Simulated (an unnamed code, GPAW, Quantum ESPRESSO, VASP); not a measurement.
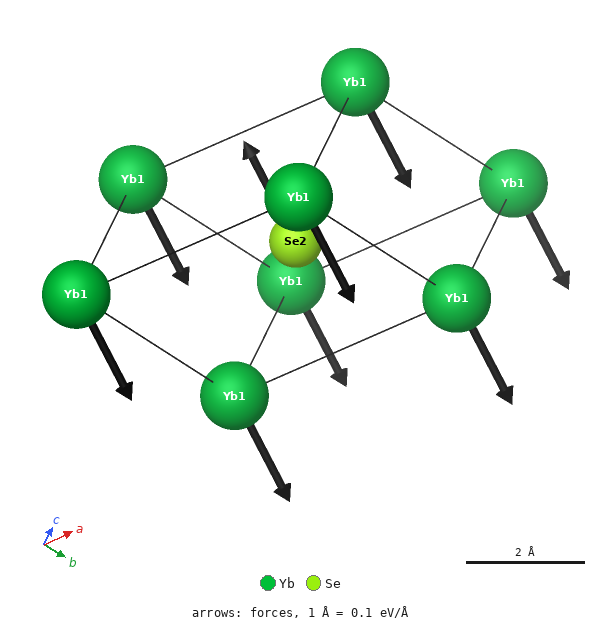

YbSe (2 atoms) with its atoms moved off their places at random, by some hundredths of an ångström. The arrows are the forces from VASP (PBE potentials, release 64 Yb, Se). The parent cell is a structure as deposited in the Crystallography Open Database.

```
Yb Se
1.0
     0.00000    2.93350    2.93350
     2.93350    0.00000    2.93350
     2.93350    2.93350    0.00000
Yb Se
1 1
Direct
  0.99685 0.99870 0.00634
  0.49521 0.50992 0.50002
```

The same cell was run in four programs or potential sets. Alike in all runs: functional PBE; k mesh 8 × 8 × 8 on the run's cell of 2 atoms; occupations fermi-dirac, width 0.05 eV; collinear spin, ferromagnetic start; no spin-orbit coupling. The table gives the Cartesian components of the force on Yb1; with the net force removed, that on Se2 is equal and opposite.

```tsv
program	Fx on Yb1 (eV/Å)	Fy on Yb1 (eV/Å)	Fz on Yb1 (eV/Å)
VASP (PBE potentials, release 64 Yb, Se)	0.056	-0.090	0.109
Quantum ESPRESSO (SSSP 1.3 efficiency)	?	?	?
GPAW (PAW data 1.2.1)	0.056	-0.092	0.110
unnamed-code LAPW (all-electron)	0.056	-0.090	0.109
```

Estimate the row of Quantum ESPRESSO (SSSP 1.3 efficiency).

Answer. (0.055, -0.090, 0.108) eV/Å on Yb1. The medians of the other rows are 0.056, -0.090, 0.109 eV/Å.

How well do the programs agree?

Answer. The size of the force spans 0.151 to 0.154 eV/Å. Against the median force vectors, the rows deviate by 0.001 eV/Å rms or less as a rule and by 0.002 eV/Å at most. With one functional throughout, the spread comes from potentials, basis sets and numerical settings. Deviations count direction as well as size.

Notes on single rows: GPAW (PAW data 1.2.1): one-centre terms of the f shell are cut off; unnamed-code LAPW (all-electron): an open f shell can end in a state above the lowest.

Caveat: semilocal functionals without U treat localised f shells poorly, and where the shell is open runs can settle in different occupations.

Time and hardware:

|  | VASP | Quantum ESPRESSO | GPAW | unnamed code |
| --- | --- | --- | --- | --- |
| wall time | - | - | - | 5.4 min |
| run on | 1 core | 2 cores (one MPI rank each) | 1 thread | 2 threads |
| processor | Intel Xeon 6975P-C (Granite Rapids) | Arm Neoverse V1 | Arm Neoverse V2 | Arm Neoverse V2 |
| launch command | `mpirun -np 1 vasp_std > vasp.out` | `OMP_NUM_THREADS=1 mpirun -n 2 pw.x -nk 2 -in pw.in > pw.out` | `OMP_NUM_THREADS=1 python run.py` | `dft run input.yaml --threads 2 --pin off --max-ram 6144MiB --backend cpu --events-out ev --progress --plain --runs-dir out` |

Each run was timed once on a shared host, so it is rough. A time includes anything else that the run computed. The unnamed code was a development build. Quantum ESPRESSO was version 7.5.
